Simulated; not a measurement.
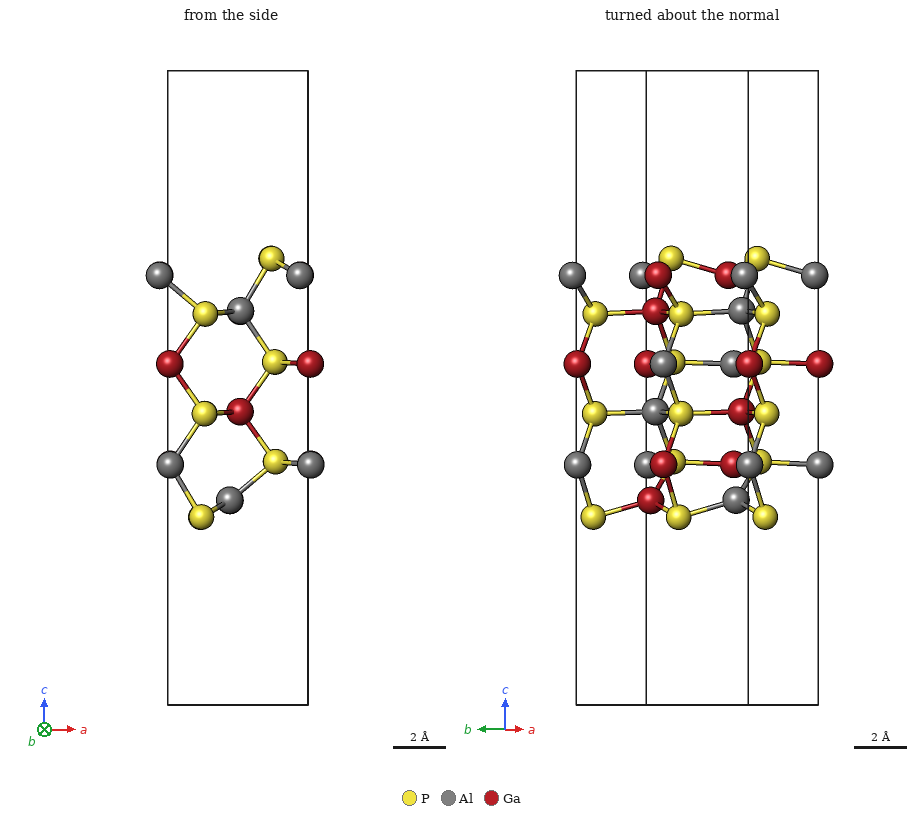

A ball-and-stick picture of a periodic slab, seen from the side and turned about the normal. The surface normal points up in side views; the box is the simulation cell.

The cell holds 6 Al, 6 Ga, 12 P. The slab was cut from bulk AlGaP2 (P-4m2).

Give the termination of both faces.

The top face ends in P, the bottom face in P. The two faces are alike.

What is its extent along the surface normal?

About 10 Å from the lowest to the highest atom, with about 15 Å of vacuum to the next image.

Give the sequence of planes from the top.

Eight planes: P / AlGa / AlGaP2 / AlGaP2 / AlGaP2 / AlGaP2 / AlGa / P.

Give the Miller indices of the face.

(1 1 2).

Setup: DFT PBEsol, scalar-relativistic, plane waves, PAW; E_cut = 420 eV, a 5×4×1 grid in reciprocal space, Gaussian smearing of 0.05 eV, no spin polarisation.

How far below the vacuum level of the top face are the band edges?

The valence edge lies 5.55 eV below it (ionisation potential) and the conduction edge 4.43 eV (electron affinity). These are Kohn-Sham band edges, only estimates of the true removal and addition energies, and on cut faces they can belong to dangling-bond states in place of the bulk bands.

Origin of the cell: a structure listed in the Materials Project, from which, or from its relaxed cell, a slab was cut. The atoms were relaxed in a fixed cell with DFT PBEsol, scalar-relativistic, plane waves, PAW.

The PBEsol relaxation behind this (24 atoms in its input) needed 6 min on 2 threads of Intel Xeon Platinum 8375C (Ice Lake), with a peak memory of 2.1 GiB. Launch command: `dft run input.yaml --threads 2 --pin off --max-ram 5120MiB --backend cpu --events-out ev --progress --plain --runs-dir out`. The host was shared, and the program was a development build.
